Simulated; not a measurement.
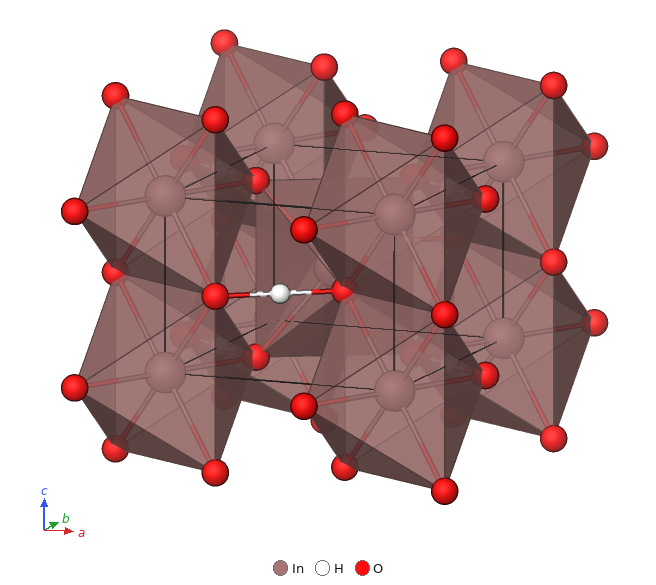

Drawn in the polyhedral manner and seen slightly off an axis. The box is the conventional unit cell; atoms on or close to its faces, edges and corners are drawn wherever they repeat. Some atoms of the next cells are drawn as well.

InHO$_{2}$, space group Pnnm (No. 58), a = 4.519 Å, b = 5.272 Å, c = 3.286 Å, α = 90.00°, β = 90.00°, γ = 90.00°. It goes back to a structure listed in the Materials Project. Earlier steps of the study, as a rule a relaxation of our own, may have changed the cell and positions, so they can lie some per cent off the listed ones. It went into a calculation with the program.

This one geometry was computed with an electronic-structure code (DFT, plane waves, PAW) at five levels of theory: r2SCAN, HSE06, PBE, PBE with spin-orbit coupling and PBE0. It was relaxed beforehand with r2SCAN.

Which level gives the highest pressure at this volume, and what does that say about its equilibrium volume?

Highest: PBE (6.3 GPa) and PBE with spin-orbit coupling (6.3 GPa), which points to the largest equilibrium volume. Lowest, with the smallest volume: HSE06 (-1.0 GPa) and PBE0 (-1.1 GPa). Levels within 0.5 GPa of each other can't be told apart.

How does the band gap change with the level of theory?

PBE with spin-orbit coupling: a gap of 2.10 eV, direct; PBE: a gap of 2.10 eV, direct; r2SCAN: a gap of 2.68 eV, direct; HSE06: a gap of 3.68 eV, direct; PBE0: a gap of 4.40 eV, direct.

Collect the results in a table.

| level | cutoff (eV) | k-mesh of the run's cell | gap (eV) | pressure (GPa) |
| --- | --- | --- | --- | --- |
| r2SCAN | 500 | 6×6×8 | 2.68 | 0.0 |
| HSE06 | 420 | 4×4×4 | 3.68 | -1.0 |
| PBE | 420 | 6×6×8 | 2.10 | 6.3 |
| PBE with spin-orbit coupling | 420 | 6×6×8 | 2.10 | 6.3 |
| PBE0 | 420 | 4×4×4 | 4.40 | -1.1 |

Gaps are taken on the k-mesh, the band path or extra points of each run.

Run times: 5 timed runs behind this (inputs of 8 atoms) needed 6.4 to 68 s of wall time each (median 34 s), on 4 threads of Arm Neoverse V1. Of these: PBE band structure, 6.4 s; r2SCAN single point, 8.9 s; HSE06 single point, 68 s; PBE0 single point, 68 s. Launch command: `dft run input.yaml --threads 4 --pin off --max-ram 5529MiB --backend cpu --events-out ev --progress --plain --runs-dir out`. Each time covers all that its run computed. The hosts were shared, so the times are rough. The program was a development build.
